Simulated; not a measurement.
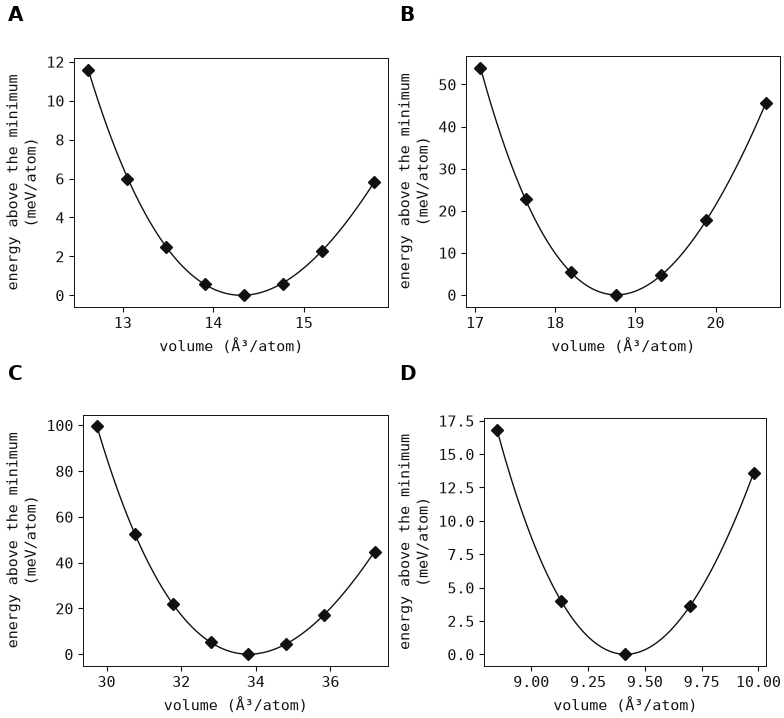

Each panel shows the energy above the minimum against volume for one of these solids: BiTe, Fm-3m (No. 225); CaGe₂Pd₂, I4/mmm (No. 139); MgO₂, Pa-3 (No. 205); SiO₂, P4_12_12 (No. 92).

Computed with an electronic-structure code: third-order Birch-Murnaghan fit to density functional energies at scaled volumes of the given relaxed cell, shape and atoms relaxed at each volume (as far as symmetry leaves them free); energies count from the fitted minimum; plane waves with PAW datasets, Γ-centred k mesh. Level: r2SCAN, no spin polarisation.

Q: Which panel belongs to which solid?

A: A is SiO₂ (energy above the minimum from 0.0 meV/atom to 11.6 meV/atom, V0 14.31 Å³/atom, B0 14.8 GPa); B is CaGe₂Pd₂ (energy above the minimum from −0.1 meV/atom to 54.0 meV/atom, V0 18.76 Å³/atom, B0 94.4 GPa); C is BiTe (energy above the minimum from 0.0 meV/atom to 99.5 meV/atom, V0 33.81 Å³/atom, B0 51.2 GPa); D is MgO₂ (energy above the minimum from 0.0 meV/atom to 16.8 meV/atom, V0 9.415 Å³/atom, B0 142 GPa).

Time and hardware: 28 of the runs behind this (inputs of 2 to 12 atoms) took 16 s to 6.3 min of wall time each (median 95 s), on 1 to 4 threads of various AMD EPYC, Arm Neoverse and Intel Xeon processors. The hosts were shared with other jobs. The program was a development build.
